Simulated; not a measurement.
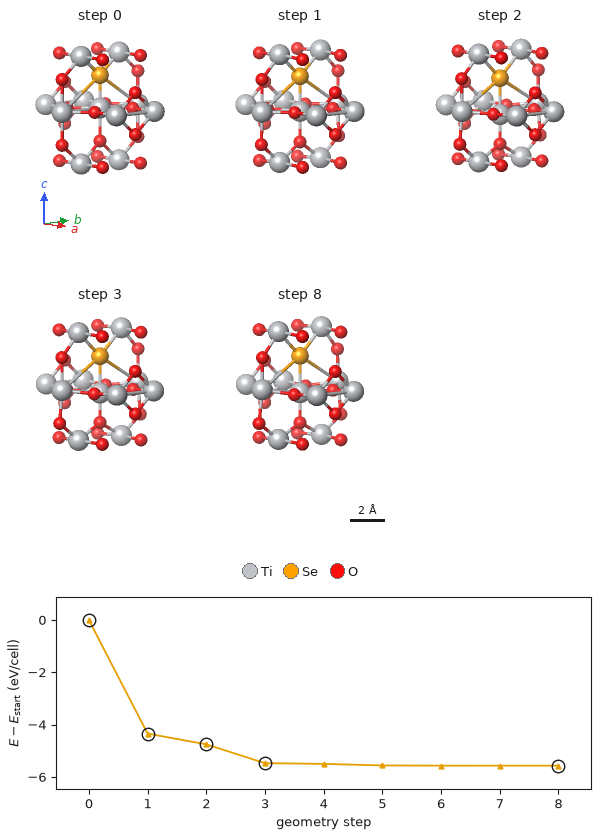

Frames of a relaxation of a defect cell of composition Ti8SeO15, marked on the history of the run. A ball-and-stick model of the atoms within 4.2 Å of the atom that moves most (axes of the conventional cell (2 times the calculation's cell)), seen from a free direction. Lengths and directions refer to the drawn axes.

Case: Se on a O site (g), charge +0, atoms relaxed at the host's cell.

All numbers below come from DFT PBE+U, scalar-relativistic, plane waves, PAW. Settings: plane-wave cutoff 420 eV; k-point mesh 2 × 2 × 2; occupations gaussian; smearing width 0.01 eV; U Ti 4.0 eV; no spin polarisation; atoms relaxed in a fixed cell; force threshold 0.025 eV/Å; at most 45 steps.

### What happens along the run?

The atom that moves furthest is a Ti atom (0.34 Å along −c). Largest moves by element: Ti 0.34 Å, O 0.25 Å, Se 0.11 Å. The cell stays as it was. Among the contacts that change: Ti–Ti 3.609 → 3.190 Å, Ti–Ti 3.006 → 3.418 Å, Se–Ti 1.971 → 2.359 Å, Se–Ti 2.006 → 2.243 Å. Among the angles between lasting bonds that change: Ti–O–Ti 99.4° → 126.2°, Ti–O–Ti 130.3° → 116.9°, Ti–Se–Ti 99.4° → 92.9°. After 8 geometry steps the energy has fallen by 5.567 eV per cell of the calculation. Largest force component: 9.1 eV/Å at the start, 0.0077 eV/Å at the end. The run took 53 s on 4 threads of Arm Neoverse V1 (shared host), peak memory 1.1 GiB. From step 0 to 1: a Ti atom moves most (0.19 Å), energy −4.341 eV per cell of the calculation. From step 1 to 2: a Ti atom moves most (0.20 Å), energy −0.411 eV per cell of the calculation. From step 2 to 3: O atoms move most (0.09 Å), energy −0.719 eV per cell of the calculation. From step 3 to 8: Ti atoms move most (0.06 Å), energy −96.0 meV per cell of the calculation.

```tsv
step	E − E(0), meV/atom	largest force component, eV/Å
0	0.00	9.0696
1	-180.87	3.0601
2	-197.99	1.7645
3	-227.97	0.3414
4	-229.13	0.7335
5	-231.61	0.2743
6	-231.95	0.0711
7	-231.96	0.0512
8	-231.97	0.0077
```

Limits of the set-up: the periodic images lie only 6.6 Å apart, so the values are limited by the cell's size.
